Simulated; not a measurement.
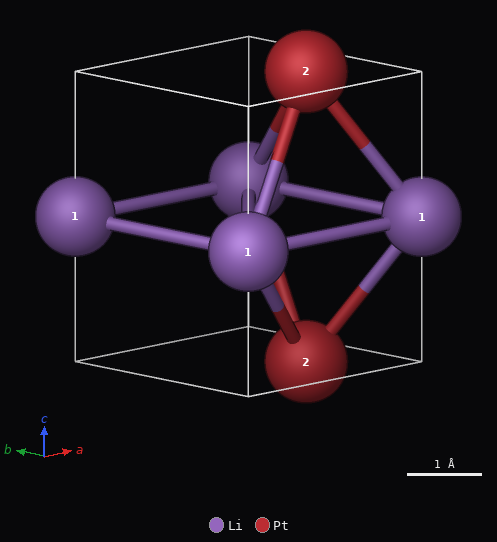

Fig. 1: The input geometry (ball-and-stick view of the cell of the calculation, seen at an oblique angle; atoms are numbered from 1 in the order of the input).

## Geometry relaxation of LiPt (part 1 of 2)

The run: geometry relaxation of LiPt (P-6m2, 2 atoms in the cell). Method and program: DFT PBE, scalar-relativistic, plane waves, PAW, no spin polarisation.

The structure derives from an entry of the Crystallography Open Database. Figures and captions count atoms from 1; the log counts them from 0 in places.

**The program's output**
```
Engine: dft, x86_64-unknown-linux-gnu
Pseudopotentials: kind: paw
Pseudopotential: Li, paw, valence charge 3, recommended cutoff 420 eV (normal), Li.paw
Pseudopotential: Pt, paw, valence charge 18, recommended cutoff 420 eV (normal), Pt.paw
Functional definition: PBE
  parameter kappa = 0.804
  parameter beta = 0.06672455060314922
  exchange = pbe_x(kappa = kappa, mu = beta*pi^2/3)
  correlation = pbe_c(beta = beta)
Crystal: 2 atoms, lattice volume = 27.236 Å³
Basis set: ecut = 420 eV, 537 PW (Γ), exchange–correlation on 40×40×60 points (8 copies of the dense FFT grid, shifted against one another)
Bands: 15, of which v1, the nominal top of the filled ones, is band 11 counted from 1 (10 counted from 0)
Symmetry: 12 space group operations
Space group: P-6m2 (ITA 187), of the structure as read, at distance tolerance 3.0e-5 Å
k-points: 222 of 3240 (time reversal used)
Non-local potential: Li, projectors of the file, l = 0: 3, l = 1: 2, l = 2: 1
Non-local potential: Pt, projectors of the file, l = 0: 3, l = 1: 2, l = 2: 2, l = 3: 1
PAW form: soft (Blöchl's): semilocal exchange-correlation on the pseudo side does not see the compensation charge
PAW one-centre angular grid: Li, 110 points (default); XC on 64 Gauss nodes
PAW one-centre angular grid: Pt, 590 points (default); XC on 64 Gauss nodes
Initial density: superposition of atomic densities (neutral atoms: chi_scale 0, normalization atom), corrected by the library's trained network
Initial wavefunctions: pseudopotential atomic-orbital guess
Functional: x = pbe(κ = 0.804, μ = 0.2195149727645171), c = pbe(β = 0.06672455060314922)
SCF iter   1: F=—  HF=-12728.914518 eV  |F-HF|=—  |Δ(HF+E_count)|=         —  Δρ=3.18e-3  dr2=9.38e-4  ethr=1.77e-3  ⟨swp⟩=5.0  Hψ=15565  notcnv=0
preconditioner: auto → none  [metal: Δε(μ)=0.007 eV  Ē_g=10.888 eV  σ=0.100 eV  W_gap=0.04  n_scr=2 (ndim 8)  ℏωp=23.6 eV  f_vac=0.000  D(μ)=0.94/eV (n_scr^D=2)  sad-step TF]
SCF iter   2: F=—  HF=-12728.915564 eV  |F-HF|=—  |Δ(HF+E_count)|=   1.05e-3  Δρ=1.73e-3  dr2=2.61e-4  ethr=4.47e-6  ⟨swp⟩=2.0  Hψ=6280  notcnv=0
SCF iter   3: F=—  HF=-12728.915692 eV  |F-HF|=—  |Δ(HF+E_count)|=   1.28e-4  Δρ=1.45e-4  dr2=4.02e-6  ethr=1.24e-6  ⟨swp⟩=2.2  Hψ=4475  notcnv=0
SCF iter   4: F=—  HF=-12728.915699 eV  |F-HF|=—  |Δ(HF+E_count)|=   7.21e-6  Δρ=3.54e-5  dr2=3.82e-7  ethr=1.91e-8  ⟨swp⟩=2.2  Hψ=4800  notcnv=0
iter 5 did not close the SCF: its close was put off for the readings that it lacked (scf_convergence_deferred on its scf_iter line)
SCF iter   5: F=-12728.915699 eV  HF=-12728.915699 eV  |F-HF|=1.55e-8  |Δ(HF+E_count)|=   2.77e-8  Δρ=1.02e-5  dr2=1.85e-8  ethr=1.82e-9  ⟨swp⟩=2.5  Hψ=4726  notcnv=0
SCF iter   6: F=-12728.915699 eV  HF=-12728.915699 eV  |F-HF|=5.77e-10  |Δ(HF+E_count)|=   5.48e-9  Δρ=2.59e-6  dr2=1.17e-9  ethr=8.83e-11  ⟨swp⟩=5.4  Hψ=17683  notcnv=0
SCF 1 converged in 6 iterations: F = -12728.915699 eV  dr2 = 1.17e-9
  greatest PAW one-centre occupation: 1.000 electrons in one spin orbital (limit 2), on the Pt atom at site 1 (counted from 0), in its partial waves of l = 0
relax step   1: F+E_penalty+E_count = -12728.91569889 eV  Δ(F+E_penalty+E_count) = +0.000e0 eV  max|allowed force component| = 2.313e-18 eV/Å  Δτ_max = 0.0000 Å  P = +3.618 GPa  Ω = 27.236 Å³  (6 SCF iters, dr2 threshold 1.00e-7 eV, accepted)
Crystal: 2 atoms, lattice volume = 28.482 Å³
Basis set: ecut = 420 eV, 567 PW (Γ), exchange–correlation on 40×40×60 points (8 copies of the dense FFT grid, shifted against one another)
Initial density: handed on by an earlier stage of this run
Initial wavefunctions: those handed on with the density
iter 1 solved again at ethr=1.24e-4 eV; its pass at ethr=3.10e-3 eV (dr2=2.60e-2 eV) is discarded
SCF iter   1: F=—  HF=-12728.923204 eV  |F-HF|=—  |Δ(HF+E_count)|=         —  Δρ=7.22e-3  dr2=2.58e-2  ethr=1.24e-4  ⟨swp⟩=1.0  Hψ=21137  notcnv=0
preconditioner: auto → none  [metal: Δε(μ)=0.006 eV  Ē_g=10.564 eV  σ=0.100 eV  W_gap=0.03  n_scr=2 (ndim 8)  ℏωp=23.1 eV  f_vac=0.000  D(μ)=0.93/eV (n_scr^D=2)]
SCF iter   2: F=—  HF=-12728.918291 eV  |F-HF|=—  |Δ(HF+E_count)|=   4.91e-3  Δρ=2.64e-3  dr2=3.06e-3  ethr=1.23e-4  ⟨swp⟩=1.0  Hψ=3330  notcnv=0
SCF iter   3: F=—  HF=-12728.917666 eV  |F-HF|=—  |Δ(HF+E_count)|=   6.25e-4  Δρ=4.30e-4  dr2=6.06e-5  ethr=1.45e-5  ⟨swp⟩=1.5  Hψ=3493  notcnv=0
SCF iter   4: F=—  HF=-12728.917676 eV  |F-HF|=—  |Δ(HF+E_count)|=   9.93e-6  Δρ=7.10e-5  dr2=4.94e-7  ethr=2.89e-7  ⟨swp⟩=2.0  Hψ=4092  notcnv=0
iter 5 did not close the SCF: its close was put off for the readings that it lacked (scf_convergence_deferred on its scf_iter line)
SCF iter   5: F=-12728.917677 eV  HF=-12728.917677 eV  |F-HF|=2.09e-8  |Δ(HF+E_count)|=   4.60e-7  Δρ=1.74e-5  dr2=5.23e-8  ethr=2.35e-9  ⟨swp⟩=2.2  Hψ=5343  notcnv=0
SCF iter   6: F=-12728.917677 eV  HF=-12728.917677 eV  |F-HF|=1.40e-10  |Δ(HF+E_count)|=   2.00e-9  Δρ=1.24e-6  dr2=3.72e-10  ethr=2.49e-10  ⟨swp⟩=4.9  Hψ=17532  notcnv=0
the search or the solves at the SCF's close seem to have found levels that the self-consistency loop had missed (the run counts 2). By its estimate they hold under 1e-12 electrons; where the run keeps them, the occupations were computed again with them
SCF 2 converged in 6 iterations: F = -12728.917677 eV  dr2 = 3.72e-10
relax step   2: F+E_penalty+E_count = -12728.91767661 eV  Δ(F+E_penalty+E_count) = -1.978e-3 eV  max|allowed force component| = 1.272e-17 eV/Å  Δτ_max = 0.0000 Å  P = -2.742 GPa  Ω = 28.482 Å³  energy of the carried Pulay correction = -3.855e-4 eV  (6 SCF iters, dr2 threshold 2.00e-7 eV, accepted)
Crystal: 2 atoms, lattice volume = 27.937 Å³
Basis set: ecut = 420 eV, 561 PW (Γ), exchange–correlation on 40×40×60 points (8 copies of the dense FFT grid, shifted against one another)
iter 1 solved again at ethr=2.70e-5 eV; its pass at ethr=3.10e-3 eV (dr2=5.67e-3 eV) is discarded
SCF iter   1: F=—  HF=-12728.925956 eV  |F-HF|=—  |Δ(HF+E_count)|=         —  Δρ=3.20e-3  dr2=4.92e-3  ethr=2.70e-5  ⟨swp⟩=1.0  Hψ=20191  notcnv=0
preconditioner: auto → none  [metal: Δε(μ)=0.019 eV  Ē_g=10.627 eV  σ=0.100 eV  W_gap=0.11  n_scr=2 (ndim 8)  ℏωp=23.3 eV  f_vac=0.000  D(μ)=0.97/eV (n_scr^D=2)]
SCF iter   2: F=—  HF=-12728.925023 eV  |F-HF|=—  |Δ(HF+E_count)|=   9.32e-4  Δρ=1.13e-3  dr2=5.37e-4  ethr=2.34e-5  ⟨swp⟩=1.0  Hψ=3330  notcnv=0
SCF iter   3: F=—  HF=-12728.924911 eV  |F-HF|=—  |Δ(HF+E_count)|=   1.13e-4  Δρ=2.03e-4  dr2=1.39e-5  ethr=2.56e-6  ⟨swp⟩=1.2  Hψ=3409  notcnv=0
SCF iter   4: F=—  HF=-12728.924915 eV  |F-HF|=—  |Δ(HF+E_count)|=   4.10e-6  Δρ=3.18e-5  dr2=9.91e-8  ethr=6.64e-8  ⟨swp⟩=2.1  Hψ=4102  notcnv=0
iter 5 did not close the SCF: its close was put off for the readings that it lacked (scf_convergence_deferred on its scf_iter line)
SCF iter   5: F=-12728.924915 eV  HF=-12728.924915 eV  |F-HF|=1.08e-9  |Δ(HF+E_count)|=   7.31e-8  Δρ=8.00e-6  dr2=8.87e-9  ethr=4.72e-10  ⟨swp⟩=2.1  Hψ=5201  notcnv=0
SCF iter   6: F=-12728.924915 eV  HF=-12728.924915 eV  |F-HF|=6.00e-11  |Δ(HF+E_count)|=   2.09e-9  Δρ=6.22e-7  dr2=1.15e-10  ethr=4.22e-11  ⟨swp⟩=4.2  Hψ=15986  notcnv=0
the search or the solves at the SCF's close seem to have found levels that the self-consistency loop had missed (the run counts 1). By its estimate they hold under 1e-12 electrons; where the run keeps them, the occupations were computed again with them
SCF 3 converged in 6 iterations: F = -12728.924915 eV  dr2 = 1.15e-10
relax step   3: F+E_penalty+E_count = -12728.92491474 eV  Δ(F+E_penalty+E_count) = -7.238e-3 eV  max|allowed force component| = 2.660e-17 eV/Å  Δτ_max = 0.0000 Å  P = -0.200 GPa  Ω = 27.937 Å³  energy of the carried Pulay correction = -2.177e-4 eV  (6 SCF iters, dr2 threshold 2.00e-7 eV, accepted)
Crystal: 2 atoms, lattice volume = 27.897 Å³
iter 1 solved again at ethr=1.77e-7 eV; its pass at ethr=3.10e-3 eV (dr2=3.72e-5 eV) is discarded
SCF iter   1: F=—  HF=-12728.924971 eV  |F-HF|=—  |Δ(HF+E_count)|=         —  Δρ=2.54e-4  dr2=2.90e-5  ethr=1.77e-7  ⟨swp⟩=2.2  Hψ=19297  notcnv=0
preconditioner: auto → none  [metal: Δε(μ)=0.019 eV  Ē_g=10.673 eV  σ=0.100 eV  W_gap=0.11  n_scr=2 (ndim 8)  ℏωp=23.3 eV  f_vac=0.000  D(μ)=0.93/eV (n_scr^D=2)]
SCF iter   2: F=—  HF=-12728.924973 eV  |F-HF|=—  |Δ(HF+E_count)|=   1.91e-6  Δρ=8.99e-5  dr2=2.77e-6  ethr=1.38e-7  ⟨swp⟩=1.0  Hψ=3331  notcnv=0
SCF iter   3: F=—  HF=-12728.924972 eV  |F-HF|=—  |Δ(HF+E_count)|=   7.07e-7  Δρ=2.45e-5  dr2=2.41e-7  ethr=1.32e-8  ⟨swp⟩=1.0  Hψ=3331  notcnv=0
iter 4 did not close the SCF: its close was put off for the readings that it lacked (scf_convergence_deferred on its scf_iter line)
SCF iter   4: F=-12728.924972 eV  HF=-12728.924972 eV  |F-HF|=1.86e-10  |Δ(HF+E_count)|=   4.43e-8  Δρ=4.67e-6  dr2=2.82e-9  ethr=1.15e-9  ⟨swp⟩=2.3  Hψ=4764  notcnv=0
iter 5 did not close the SCF: its close was put off for the readings that it lacked (scf_convergence_deferred on its scf_iter line)
SCF iter   5: F=-12728.924972 eV  HF=-12728.924972 eV  |F-HF|=2.00e-11  |Δ(HF+E_count)|=  5.73e-10  Δρ=1.17e-6  dr2=1.44e-10  ethr=1.34e-11  ⟨swp⟩=2.1  Hψ=5562  notcnv=0
SCF iter   6: F=-12728.924972 eV  HF=-12728.924972 eV  |F-HF|=2.00e-11  |Δ(HF+E_count)|=  6.37e-11  Δρ=2.31e-7  dr2=2.47e-11  ethr=1.00e-12  ⟨swp⟩=3.5  Hψ=13807  notcnv=0
SCF 4 converged in 6 iterations: F = -12728.924972 eV  dr2 = 2.47e-11
relax step   4: F+E_penalty+E_count = -12728.92497219 eV  Δ(F+E_penalty+E_count) = -5.745e-5 eV  max|allowed force component| = 2.429e-17 eV/Å  Δτ_max = 0.0000 Å  P = +0.022 GPa  Ω = 27.897 Å³  energy of the carried Pulay correction = -2.044e-4 eV  (6 SCF iters, dr2 threshold 2.00e-7 eV, accepted)
Initial wavefunctions: pseudopotential atomic-orbital guess (no wavefunctions were taken with the density)
iter 1 solved again at ethr=8.70e-9 eV; its pass at ethr=3.10e-3 eV (dr2=1.83e-6 eV) is discarded
SCF iter   1: F=—  HF=-12728.925126 eV  |F-HF|=—  |Δ(HF+E_count)|=         —  Δρ=1.26e-4  dr2=2.35e-7  ethr=8.70e-9  ⟨swp⟩=3.3  Hψ=24821  notcnv=0
preconditioner: auto → none  [metal: Δε(μ)=0.019 eV  Ē_g=10.676 eV  σ=0.100 eV  W_gap=0.11  n_scr=2 (ndim 8)  ℏωp=23.3 eV  f_vac=0.000  D(μ)=0.93/eV (n_scr^D=2)]
SCF iter   2: F=—  HF=-12728.925151 eV  |F-HF|=—  |Δ(HF+E_count)|=   2.53e-5  Δρ=6.17e-5  dr2=4.54e-8  ethr=1.12e-9  ⟨swp⟩=2.1  Hψ=4807  notcnv=0
SCF iter   3: F=—  HF=-12728.925157 eV  |F-HF|=—  |Δ(HF+E_count)|=   5.82e-6  Δρ=6.90e-6  dr2=7.58e-10  ethr=2.16e-10  ⟨swp⟩=2.3  Hψ=5177  notcnv=0
SCF iter   4: F=—  HF=-12728.925157 eV  |F-HF|=—  |Δ(HF+E_count)|=   7.67e-8  Δρ=9.65e-7  dr2=2.52e-11  ethr=3.61e-12  ⟨swp⟩=2.9  Hψ=5988  notcnv=0
iter 5 did not close the SCF: its close was put off for the readings that it lacked (scf_convergence_deferred on its scf_iter line)
SCF iter   5: F=-12728.925157 eV  HF=-12728.925157 eV  |F-HF|=1.82e-12  |Δ(HF+E_count)|=   1.29e-9  Δρ=8.37e-8  dr2=8.41e-13  ethr=1.00e-12  ⟨swp⟩=1.0  Hψ=3330  notcnv=0
SCF iter   6: F=-12728.925157 eV  HF=-12728.925157 eV  |F-HF|=1.82e-12  |Δ(HF+E_count)|=    0.00e0  Δρ=1.00e-8  dr2=1.94e-14  ethr=1.00e-12  ⟨swp⟩=3.0  Hψ=12088  notcnv=0
SCF 5 converged in 6 iterations: F = -12728.925157 eV  dr2 = 1.94e-14
relax step   5: F+E_penalty+E_count = -12728.92515685 eV  Δ(F+E_penalty+E_count) = -1.847e-4 eV  max|allowed force component| = 2.082e-17 eV/Å  Δτ_max = 0.0000 Å  P = +0.014 GPa  Ω = 27.897 Å³  stress off target by 1.88e-2 GPa  SCF on the basis re-selected at this cell (its energy is not comparable with the rows above)  (6 SCF iters)
```

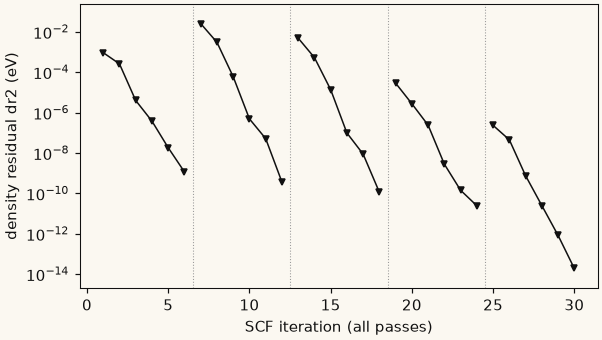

Fig. 2: Convergence of the self-consistent field: density residual dr2 against the SCF iteration. The dotted lines part the SCF passes of the relaxation: geometry steps, rejected trials and re-solves on a re-selected basis. The 5 passes take 6 iterations each, 30 in all.

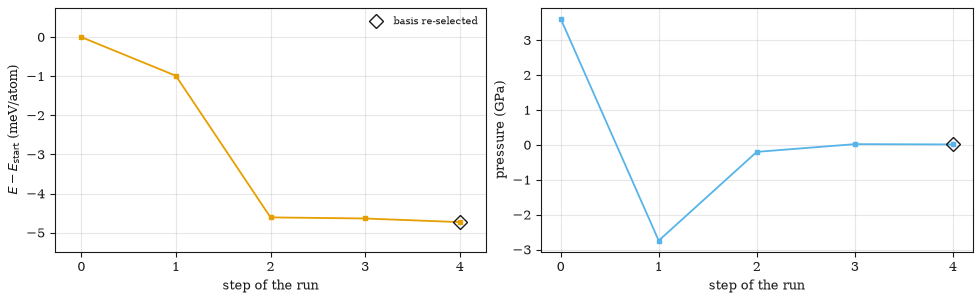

Fig. 3: Progress of the relaxation, step by step (the first geometry is step 0 here and step 1 in the log).

Time and hardware: the PBE cell relaxation behind this (2 atoms in its input) took 25 s (wall time) on 2 threads of Intel Xeon Platinum 8175M (Skylake/Cascade Lake), with a peak memory of 0.46 GiB. Command: `dft run input.yaml --threads 2 --pin off --max-ram 5632MiB --backend cpu --events-out ev --progress --plain --runs-dir out`. The host was shared with other jobs. The program was a development build.
